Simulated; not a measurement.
## TaN: geometry relaxation

System: TaN (P-6m2, 2 atoms in the cell).
Method: DFT r2SCAN, scalar-relativistic, plane waves, PAW, no spin polarisation.

The structure derives from an entry of the Crystallography Open Database. It belongs to a series of runs on one base structure; here: structure reported for this formula (P-6m2, No. 187). Figures and captions count atoms from 1; the log counts them from 0 in places.

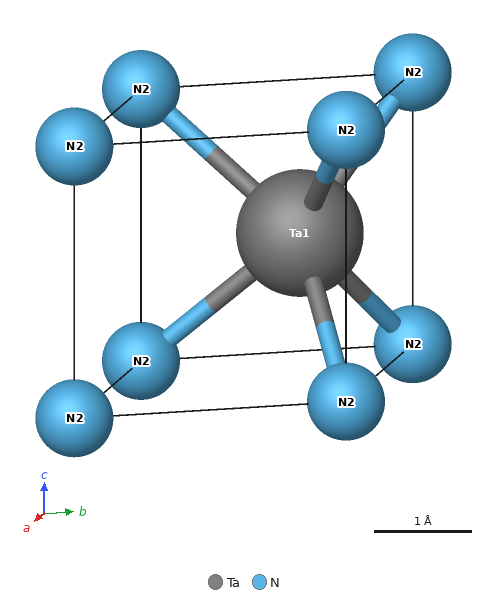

**Figure 1.** The structure as given in the input (ball-and-stick view of the cell of the calculation, seen slightly off an axis; atoms are numbered from 1 in the order of the input).

**Input**
```yaml
crystal:
  lattice:
    - [2.9379988584, 0.0, 0.0]
    - [-1.4689994292, 2.5443816477, 0.0]
    - [0.0, 0.0, 2.883]
  atoms:
    - { symbol: Ta, position: [0.3333333333, 0.6666666667, 0.5] }
    - { symbol: "N", position: [0.0, 0.0, 0.0] }
basis:
  ecutwfc: 500
kpoints:
  mp_grid: { grid: [24, 24, 20] }
hamiltonian:
  xc: r2scan
scf:
  occupations: { method: gaussian, width: 0.1 }
output:
  forces: true
  stress: true
  eigenvalues: true
  write_density: true
  write_potential: true
  elf: true
  volumetric_format: npy
relax:
  adjacent_minimum: "off"
  f_tol: 0.01
  max_steps: 80
  cell: { stress_tol: 0.05 }
```

Launch command:
```bash
dft run input.yaml --threads 1 --pin off --max-ram 2560MiB --backend cpu --events-out ev --progress --plain --runs-dir out
```

**What the program printed**
```
Engine: dft, aarch64-unknown-linux-gnu
Pseudopotentials: kind: paw
Pseudopotential: Ta, paw, valence charge 13, recommended cutoff 500 eV (meta_gga), Ta.paw
Pseudopotential: N, paw, valence charge 5, recommended cutoff 500 eV (meta_gga), N.paw
Functional definition: r2SCAN
  parameter k0 = 0.174
  parameter k1 = 0.065
  parameter a1 = 4.9479
  exchange = r2scan_x(k0 = k0, k1 = k1, a1 = a1)
  correlation = r2scan_c
Crystal: 2 atoms, lattice volume = 21.552 Å³
Basis set: ecut = 500 eV, 551 PW (Γ), exchange–correlation on 96×96×96 points (64 copies of the dense FFT grid, shifted against one another)
Bands: 13, of which v1, the nominal top of the filled ones, is band 9 counted from 1 (8 counted from 0)
Symmetry: 12 space group operations
Space group: P-6m2 (ITA 187), of the structure as read, at distance tolerance 2.8e-5 Å
k-points: 671 of 11520 (time reversal used)
Non-local potential: Ta, projectors of the file, l = 0: 3, l = 1: 2, l = 2: 2, l = 3: 1
Non-local potential: N, projectors of the file, l = 0: 2, l = 1: 2, l = 2: 1
PAW form: soft (Blöchl's): semilocal exchange-correlation on the pseudo side does not see the compensation charge
PAW frozen core: Ta, regenerated for the run's functional (the file was generated under x = pbe(κ = 0.804, μ = 0.2195149727645171), c = pbe(β = 0.06672455060314922))
PAW frozen core: N, regenerated for the run's functional (the file was generated under x = pbe(κ = 0.804, μ = 0.2195149727645171), c = pbe(β = 0.06672455060314922))
PAW one-centre angular grid: Ta, 590 points (default); XC on 160 Gauss nodes
PAW one-centre angular grid: N, 302 points (default); XC on 160 Gauss nodes
Initial density: superposition of atomic densities (neutral atoms: chi_scale 0, normalization atom), corrected by the library's trained network
Initial wavefunctions: pseudopotential atomic-orbital guess
Functional: x = r2scan, c = r2scan; τ floored in thin density (d = 2e-4 eV/Å³)
SCF iter   1: F=—  HF=-10331.701580 eV  |F-HF|=—  |Δ(HF+E_count)|=         —  Δρ=1.11e-2  dr2=9.21e-3  dr2_τ=1.21e-1  ethr=1.77e-3  ⟨swp⟩=6.0  Hψ=47310  notcnv=0
preconditioner: auto → none  [metal: Δε(μ)=0.023 eV  Ē_g=11.683 eV  σ=0.100 eV  W_gap=0.13  n_scr=8 (ndim 8)  ℏωp=25.3 eV  f_vac=0.000  D(μ)=0.06/eV (n_scr^D=0)  sad-step TF]
SCF iter   2: F=—  HF=-10331.800504 eV  |F-HF|=—  |Δ(HF+E_count)|=   9.89e-2  Δρ=8.57e-3  dr2=8.56e-3  dr2_τ=6.13e-4  ethr=5.11e-5  ⟨swp⟩=2.0  Hψ=20851  notcnv=0
SCF iter   3: F=—  HF=-10331.804456 eV  |F-HF|=—  |Δ(HF+E_count)|=   3.95e-3  Δρ=4.61e-3  dr2=3.47e-3  dr2_τ=5.10e-4  ethr=4.76e-5  ⟨swp⟩=2.0  Hψ=12653  notcnv=0
SCF iter   4: F=—  HF=-10331.804296 eV  |F-HF|=—  |Δ(HF+E_count)|=   1.60e-4  Δρ=2.70e-3  dr2=1.60e-3  dr2_τ=1.02e-4  ethr=1.93e-5  ⟨swp⟩=1.8  Hψ=10814  notcnv=0
SCF iter   5: F=—  HF=-10331.804065 eV  |F-HF|=—  |Δ(HF+E_count)|=   2.31e-4  Δρ=4.66e-4  dr2=4.47e-5  dr2_τ=3.14e-6  ethr=8.90e-6  ⟨swp⟩=2.1  Hψ=10690  notcnv=0
SCF iter   6: F=—  HF=-10331.804063 eV  |F-HF|=—  |Δ(HF+E_count)|=   1.84e-6  Δρ=3.16e-5  dr2=1.95e-7  dr2_τ=3.56e-8  ethr=2.48e-7  ⟨swp⟩=2.0  Hψ=11940  notcnv=0
SCF iter   7: F=-10331.804063 eV  HF=-10331.804063 eV  |F-HF|=1.64e-9  |Δ(HF+E_count)|=   3.82e-8  Δρ=1.26e-5  dr2=2.54e-8  dr2_τ=1.56e-9  ethr=5.56e-10  ⟨swp⟩=10.1  Hψ=62453  notcnv=0
SCF 1 converged in 7 iterations: F = -10331.804063 eV  dr2 = 2.54e-8
  greatest PAW one-centre occupation: 0.998 electrons in one spin orbital (limit 2), on the Ta atom at site 0 (counted from 0), in its partial waves of l = 0
relax step   1: F+E_penalty+E_count = -10331.80406284 eV  Δ(F+E_penalty+E_count) = +0.000e0 eV  max|allowed force component| = 5.551e-17 eV/Å  Δτ_max = 0.0000 Å  P = -0.239 GPa  Ω = 21.552 Å³  (7 SCF iters, dr2 threshold 1.00e-7 eV, accepted)
Crystal: 2 atoms, lattice volume = 21.510 Å³
Initial density: handed on by an earlier stage of this run
Initial wavefunctions: those handed on with the density
iter 1 solved again at ethr=3.53e-7 eV; its pass at ethr=3.10e-3 eV (dr2=6.35e-5 eV) is discarded
SCF iter   1: F=—  HF=-10331.803643 eV  |F-HF|=—  |Δ(HF+E_count)|=         —  Δρ=6.91e-4  dr2=9.40e-5  dr2_τ=2.45e-4  ethr=3.53e-7  ⟨swp⟩=2.5  Hψ=55974  notcnv=0
preconditioner: auto → none  [metal: Δε(μ)=0.023 eV  Ē_g=11.680 eV  σ=0.100 eV  W_gap=0.13  n_scr=8 (ndim 8)  ℏωp=25.3 eV  f_vac=0.000  D(μ)=0.06/eV (n_scr^D=0)]
SCF iter   2: F=—  HF=-10331.803804 eV  |F-HF|=—  |Δ(HF+E_count)|=   1.60e-4  Δρ=2.21e-4  dr2=5.21e-6  dr2_τ=1.08e-6  ethr=3.53e-7  ⟨swp⟩=2.0  Hψ=14096  notcnv=0
SCF iter   3: F=—  HF=-10331.803806 eV  |F-HF|=—  |Δ(HF+E_count)|=   2.86e-6  Δρ=8.79e-5  dr2=9.55e-7  dr2_τ=1.42e-7  ethr=2.90e-8  ⟨swp⟩=2.0  Hψ=11544  notcnv=0
SCF iter   4: F=—  HF=-10331.803807 eV  |F-HF|=—  |Δ(HF+E_count)|=   3.56e-7  Δρ=4.75e-5  dr2=3.82e-7  dr2_τ=6.67e-8  ethr=1.11e-9  ⟨swp⟩=10.2  Hψ=64527  notcnv=0
SCF iter   5: F=-10331.803807 eV  HF=-10331.803807 eV  |F-HF|=5.87e-9  |Δ(HF+E_count)|=   3.86e-8  Δρ=7.30e-6  dr2=4.48e-9  dr2_τ=4.75e-10  ethr=1.11e-9  ⟨swp⟩=9.9  Hψ=58267  notcnv=0
SCF 2 converged in 5 iterations: F = -10331.803807 eV  dr2 = 4.48e-9
relax step   2: F+E_penalty+E_count = -10331.80380677 eV  Δ(F+E_penalty+E_count) = +2.561e-4 eV  max|allowed force component| = 1.850e-17 eV/Å  Δτ_max = 0.0000 Å  P = +0.350 GPa  Ω = 21.510 Å³  energy of the carried Pulay correction = +1.801e-5 eV  (5 SCF iters, dr2 threshold 2.00e-7 eV, rejected (line search))
Crystal: 2 atoms, lattice volume = 21.537 Å³
iter 1 solved again at ethr=1.85e-7 eV; its pass at ethr=3.10e-3 eV (dr2=3.34e-5 eV) is discarded
SCF iter   1: F=—  HF=-10331.804042 eV  |F-HF|=—  |Δ(HF+E_count)|=         —  Δρ=5.02e-4  dr2=5.02e-5  dr2_τ=1.24e-4  ethr=1.85e-7  ⟨swp⟩=2.5  Hψ=54632  notcnv=0
preconditioner: auto → none  [metal: Δε(μ)=0.021 eV  Ē_g=11.672 eV  σ=0.100 eV  W_gap=0.12  n_scr=8 (ndim 8)  ℏωp=25.3 eV  f_vac=0.000  D(μ)=0.06/eV (n_scr^D=0)]
SCF iter   2: F=—  HF=-10331.804118 eV  |F-HF|=—  |Δ(HF+E_count)|=   7.57e-5  Δρ=1.53e-4  dr2=2.45e-6  dr2_τ=5.77e-7  ethr=1.85e-7  ⟨swp⟩=2.0  Hψ=14101  notcnv=0
SCF iter   3: F=—  HF=-10331.804120 eV  |F-HF|=—  |Δ(HF+E_count)|=   1.57e-6  Δρ=5.68e-5  dr2=3.14e-7  dr2_τ=3.85e-8  ethr=1.36e-8  ⟨swp⟩=2.4  Hψ=11930  notcnv=0
SCF iter   4: F=—  HF=-10331.804121 eV  |F-HF|=—  |Δ(HF+E_count)|=   1.38e-6  Δρ=3.17e-5  dr2=2.16e-7  dr2_τ=3.42e-8  ethr=1.75e-9  ⟨swp⟩=2.0  Hψ=12171  notcnv=0
SCF iter   5: F=—  HF=-10331.804121 eV  |F-HF|=—  |Δ(HF+E_count)|=   2.50e-8  Δρ=5.28e-6  dr2=2.64e-9  dr2_τ=2.58e-10  ethr=1.20e-9  ⟨swp⟩=2.0  Hψ=11805  notcnv=0
SCF iter   6: F=—  HF=-10331.804121 eV  |F-HF|=—  |Δ(HF+E_count)|=   2.81e-9  Δρ=7.23e-7  dr2=9.14e-11  dr2_τ=3.28e-11  ethr=1.47e-11  ⟨swp⟩=2.2  Hψ=14581  notcnv=0
SCF iter   7: F=-10331.804121 eV  HF=-10331.804121 eV  |F-HF|=0.00e0  |Δ(HF+E_count)|=  2.55e-11  Δρ=2.80e-7  dr2=1.41e-11  dr2_τ=5.53e-13  ethr=1.00e-12  ⟨swp⟩=6.0  Hψ=38061  notcnv=0
SCF 3 converged in 7 iterations: F = -10331.804121 eV  dr2 = 1.41e-11
relax step   3: F+E_penalty+E_count = -10331.80412103 eV  Δ(F+E_penalty+E_count) = -5.819e-5 eV  max|allowed force component| = 1.295e-16 eV/Å  Δτ_max = 0.0000 Å  P = -0.022 GPa  Ω = 21.537 Å³  energy of the carried Pulay correction = +6.601e-6 eV  (7 SCF iters, accepted)
Initial wavefunctions: pseudopotential atomic-orbital guess (no wavefunctions were taken with the density)
iter 1 solved again at ethr=1.06e-7 eV; its pass at ethr=3.10e-3 eV (dr2=1.91e-5 eV) is discarded
SCF iter   1: F=—  HF=-10331.804114 eV  |F-HF|=—  |Δ(HF+E_count)|=         —  Δρ=2.89e-6  dr2=3.22e-10  dr2_τ=1.46e-9  ethr=1.06e-7  ⟨swp⟩=3.7  Hψ=71106  notcnv=0
eigensolver tolerance schedule: the retry pair's looser diagonalisation over-reported the residual by 59419.27 of it (diagonalisation noise at an unbounded share of the residual, at the tolerance the schedule requests for it); recorded, not acted on — ethr = c·dr2/N_el stays at c = 1.0e-1
preconditioner: auto → none  [metal: Δε(μ)=0.022 eV  Ē_g=11.672 eV  σ=0.100 eV  W_gap=0.12  n_scr=8 (ndim 8)  ℏωp=25.3 eV  f_vac=0.000  D(μ)=0.06/eV (n_scr^D=0)]
SCF iter   2: F=—  HF=-10331.804115 eV  |F-HF|=—  |Δ(HF+E_count)|=   5.91e-7  Δρ=1.87e-6  dr2=3.57e-10  dr2_τ=1.36e-10  ethr=1.79e-12  ⟨swp⟩=3.8  Hψ=21199  notcnv=0
SCF iter   3: F=—  HF=-10331.804115 eV  |F-HF|=—  |Δ(HF+E_count)|=  9.09e-12  Δρ=1.09e-6  dr2=3.84e-11  dr2_τ=3.65e-11  ethr=1.79e-12  ⟨swp⟩=2.1  Hψ=11571  notcnv=0
SCF iter   4: F=-10331.804115 eV  HF=-10331.804115 eV  |F-HF|=1.82e-12  |Δ(HF+E_count)|=  6.37e-11  Δρ=2.67e-7  dr2=1.96e-12  dr2_τ=2.24e-12  ethr=1.00e-12  ⟨swp⟩=7.0  Hψ=45028  notcnv=0
SCF 4 converged in 4 iterations: F = -10331.804115 eV  dr2 = 1.96e-12
relax step   4: F+E_penalty+E_count = -10331.80411487 eV  Δ(F+E_penalty+E_count) = +6.159e-6 eV  max|allowed force component| = 1.295e-16 eV/Å  Δτ_max = 0.0000 Å  P = -0.022 GPa  Ω = 21.537 Å³  stress off target by 2.98e-2 GPa  SCF on the basis re-selected at this cell (its energy is not comparable with the rows above)  (4 SCF iters)
```

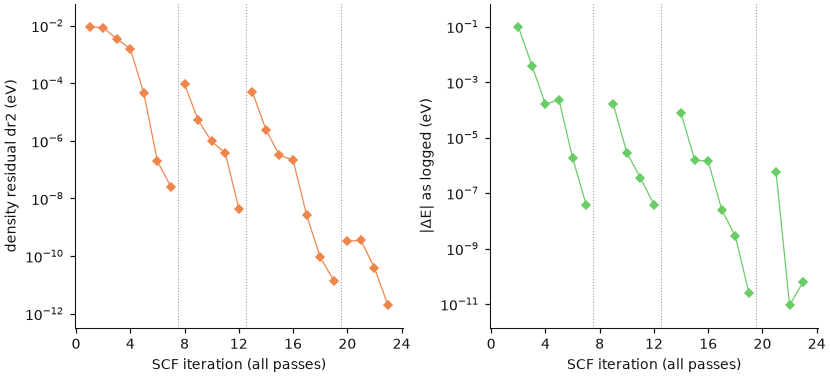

**Figure 2.** Convergence of the self-consistent field: density residual dr2 and size of the energy change against the SCF iteration. The dotted lines part the SCF passes of the relaxation: geometry steps, rejected trials and re-solves on a re-selected basis. The passes take 7, 5, 7 and 4 iterations.

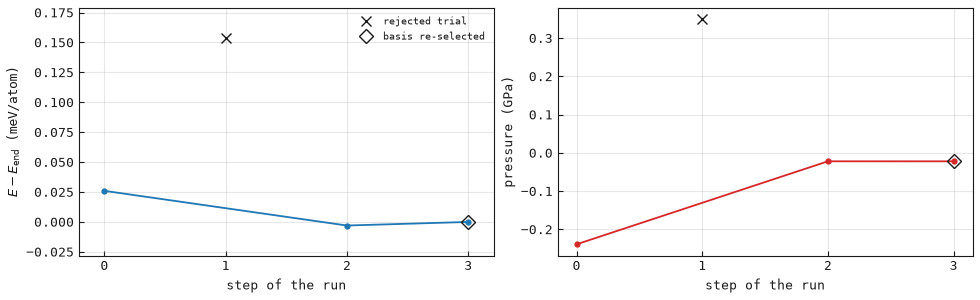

**Figure 3.** Progress of the relaxation, step by step (the first geometry is step 0 here and step 1 in the log). Over 2 geometry steps the energy falls by next to nothing (0.0 meV per atom). All forces vanish by symmetry, so only the cell relaxes. Pressure: −0.24 GPa at the start and −0.02 GPa at the end. The line search rejected the trial step at point 1 (counted from 0) and went back. No atom moves by more than 0.005 Å relative to the cell. The volume changes by −0.1 %, with a = b 2.938 → 2.936 Å (−0.1 %), c 2.883 → 2.885 Å (+0.1 %). The space group stays P-6m2 (No. 187). A last SCF at the same geometry on a re-selected plane-wave basis shifts the energy by +0.0 meV per atom.

```
basis re-selected at this cell: Δ(F+E_penalty+E_count) = +6.159e-6 eV, ΔP = -0.000 GPa vs the last step (what re-selecting the basis moved, of the pressure what is left beyond the Pulay correction that the steps carried, after the strain that the cell walked since its last selection, with what the two solves' SCF thresholds leave and, on support functions, any second-order correction that the steps lacked; it is no measure of the basis error at this ecutwfc). This SCF's stress stands 2.98e-2 GPa from its target on what of the cell is left free (relax.cell.stress_tol is 5.00e-2 GPa) and its largest allowed force component is 1.30e-16 eV/Å (relax.f_tol is 1.00e-2 eV/Å): within both
SCF converged after 4 iterations
Free energy (F): -10331.804115 eV
Harris-Foulkes:  -10331.804115 eV  (|F-HF|=1.82e-12)
Internal energy: -10331.803824 eV  (E = F + TS)
E sigma→0 (E₀):  -10331.803969 eV
Entropy (-TS):   -0.000291 eV (-0.145 meV/atom)
Fermi energy:    20.222438 eV
--- Per-component energies (eV) ---
  E_band       = -68.011234
  E_kinetic    = 501.383452
  E_local      = -603.223097  (includes V_loc(G=0)·N_el)
  E_nonlocal   = 59.440445
  E_hartree    = 203.861056
  E_xc         = -265.847074
  E_vxc        = -308.553970  (∫ρ·V_xc dr)
  E_paw        = -8552.171554  (= ΣΔE_a)
  E_vpaw       = -140.606093  (= ΣTr[D̂ρ^β])
  E_aug_tail   = 0.000082  (compensation charges beyond the density's cutoff)
  E_vtau       = 15.825852  (kinetic-family band-sum trace: ∫τ·v_τ [+ j·A + Jᵃ·Aᵃ] dr)
  E_ewald      = -1674.461289
  E_core_change = -0.785845  (= ΣΔE_core)
  E_smearing   = -0.000291  (= −TS)
  E_closure    = 0.000000  (closes the sum)
  Σ components = -10331.804115   (vs F -10331.804115, Δ=0.00e0)
--- Forces (eV/Å), atoms counted from 1 ---
  atom   1  Ta    -0.00000000     0.00000000     0.00000000
  atom   2  N      0.00000000     0.00000000     0.00000000
  max |Σ_I F_I| component: 3.33e-16 eV/Å
--- Stress (GPa, compression-positive) ---
       -0.018136      -0.000000       0.000000
        0.000000      -0.018136       0.000000
        0.000000       0.000000      -0.029761
  P = ⅓ Tr σ = -0.0220 GPa (-0.220 kbar)
--- Band table (eV; the first three rows and the last of 671) ---
  k-point 0: bands = ["-50.1831", "-15.8529", "-15.5898", "-15.5898", "1.4391", "15.4034", "15.4034", "15.8321", "17.0569", "22.6983", "23.9562", "23.9562", "24.4747"]
  k-point 1: bands = ["-50.1818", "-15.8780", "-15.5878", "-15.5878", "1.4914", "15.4247", "15.4247", "15.5816", "17.2724", "22.7957", "23.5197", "23.5197", "24.8189"]
  k-point 2: bands = ["-50.1780", "-15.9501", "-15.5821", "-15.5821", "1.6447", "15.0345", "15.4870", "15.4870", "17.7360", "22.8708", "22.8708", "23.0692", "25.1880"]
  k-point 670: bands = ["-50.0395", "-16.4866", "-16.2214", "-16.1661", "3.4258", "11.7392", "13.3674", "16.0557", "19.6862", "24.9618", "25.3445", "27.2000", "28.2436"]
--- Relaxed structure (3 steps of the walk, 2 accepted, 1 SCFs on fresh bases) ---
  F+E_penalty+E_count = -10331.80411487 eV   max|allowed force component| = 1.295e-16 eV/Å   (the final SCF, on the basis selected at the relaxed cell)
  cell:  # Å, volume = 21.5367 Å³
    - [2.936162732514361, 0.0, 0.0]
    - [-1.4680813662571806, 2.5427915160025703, 0.0]
    - [0.0, 0.0, 2.884613835419353]
  atoms:
    - { symbol: Ta, position: [0.3333333333333333, 0.6666666666666666, 0.5] }
    - { symbol: N, position: [0.0, -2.7755575615628914e-17, 0.0] }
```

**Trajectory as extended XYZ (Å, eV, eV/Å), 4 frames, from step=1 to step=4**
```
2
Lattice="2.9380 0.0000 0.0000 -1.4690 2.5444 0.0000 0.0000 0.0000 2.8830" Properties=species:S:1:pos:R:3:forces:R:3 step=1 energy=-10331.80406 pressure_GPa=-0.24
Ta    0.0000    1.6963    1.4415    0.0000   0.0000   0.0000
N     0.0000    0.0000    0.0000    0.0000   0.0000   0.0000
2
Lattice="2.9318 0.0000 0.0000 -1.4659 2.5390 0.0000 0.0000 0.0000 2.8895" Properties=species:S:1:pos:R:3:forces:R:3 step=2 energy=-10331.80381 pressure_GPa=0.35 accepted=F
Ta    0.0000    1.6927    1.4448    0.0000   0.0000   0.0000
N     0.0000    0.0000    0.0000    0.0000   0.0000   0.0000
2
Lattice="2.9362 0.0000 0.0000 -1.4681 2.5428 0.0000 0.0000 0.0000 2.8846" Properties=species:S:1:pos:R:3:forces:R:3 step=3 energy=-10331.80412 pressure_GPa=-0.02
Ta    0.0000    1.6952    1.4423    0.0000   0.0000   0.0000
N     0.0000    0.0000    0.0000    0.0000   0.0000   0.0000
2
Lattice="2.9362 0.0000 0.0000 -1.4681 2.5428 0.0000 0.0000 0.0000 2.8846" Properties=species:S:1:pos:R:3:forces:R:3 step=4 energy=-10331.80412 pressure_GPa=-0.02
Ta    0.0000    1.6952    1.4423    0.0000   0.0000   0.0000
N     0.0000    0.0000    0.0000    0.0000   0.0000   0.0000
```

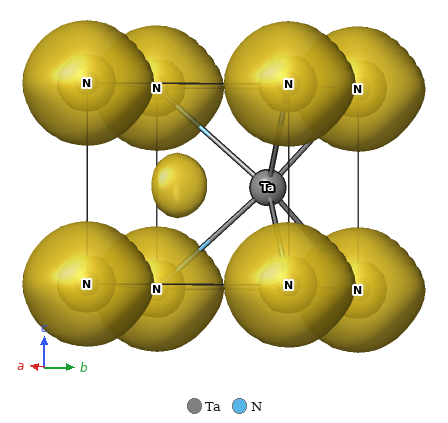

**Figure 4.** Isosurface of the ELF at 0.65 (yellow), seen at an oblique angle. Only the valence region is drawn (cores and ρ < 0.01 e/Å³ removed). Sticks mark near contacts. The outline is the cell set on symmetry axes. Values along some short contacts: Ta–N (2.23 Å): the ELF is about 0.20 at the midpoint (no shared pair; the contact is polar). Ta–Ta (2.88 Å): the ELF is about 0.25 at the midpoint; no shared electron pair. The fields are those of the smooth PAW valence density.

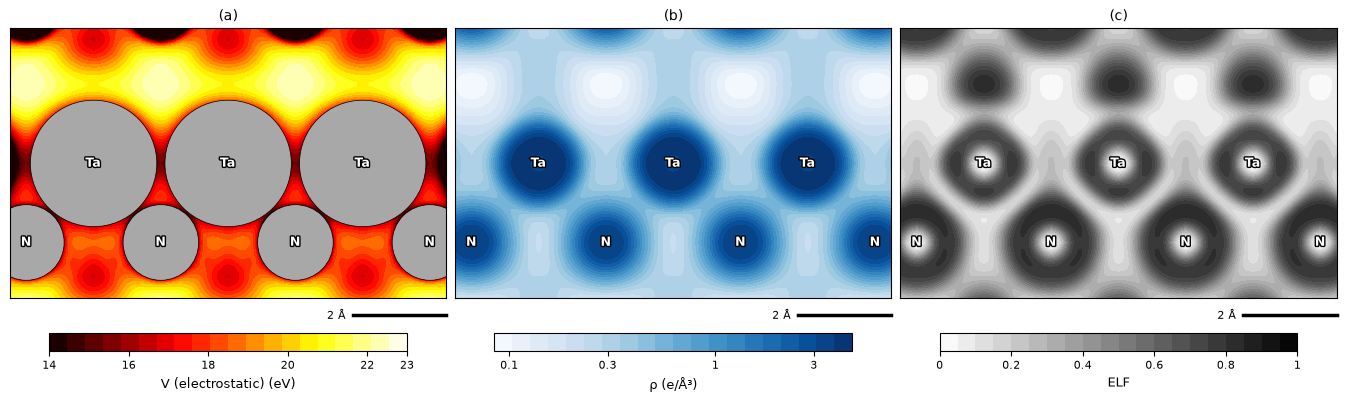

**Figure 5.** (a) electrostatic potential energy of an electron; (b) valence charge density (pseudo); (c) ELF on the (110) plane of the conventional cell. Grey discs, where drawn, cover atomic cores. The section cuts through Ta and N sites. Ta–N (2.23 Å): ρ is about 0.54 e/Å³ halfway; the ELF is about 0.20 at the midpoint (a polar contact without a shared pair, in a metal). Ta–Ta (2.88 Å): ρ is about 0.28 e/Å³ halfway; the ELF is about 0.25 at the midpoint (no shared electron pair). Away from the nuclei the density in this plane falls to 0.08 e/Å³ at its lowest. The strong features right at Ta lie inside the PAW spheres (semicore, d or f shells) and say nothing about bonding. Outside the cores the potential energy rises away from the atoms and is highest about 1.7 Å from the nearest atoms; outside the discs it spans about 8 eV, and its zero is arbitrary.

**Summary**

| quantity | value |
| --- | --- |
| outcome | converged |
| space group (tolerance 0.01 Å) | P-6m2 (187) |
| electrons treated | 18 |
| free energy | −10331.8041 eV |
| Fermi energy | 20.222 eV |
| gap on the k-point mesh | none (metallic) |
| pressure | −0.02 GPa |
| final volume | 21.54 Å³ |
| largest force (length of the vector) at the end | under 0.001 eV/Å |
| final cell | a = 2.936 Å, b = 2.936 Å, c = 2.885 Å, α = 90.00°, β = 90.00°, γ = 120.00° |
| hardware | 1 thread of Arm Neoverse N1, 60 GiB of memory available, shared host |
| wall time | 5.4 min |
| peak memory | 0.65 GiB |

**Notes**

Spin–orbit coupling is left out, which matters for Ta.
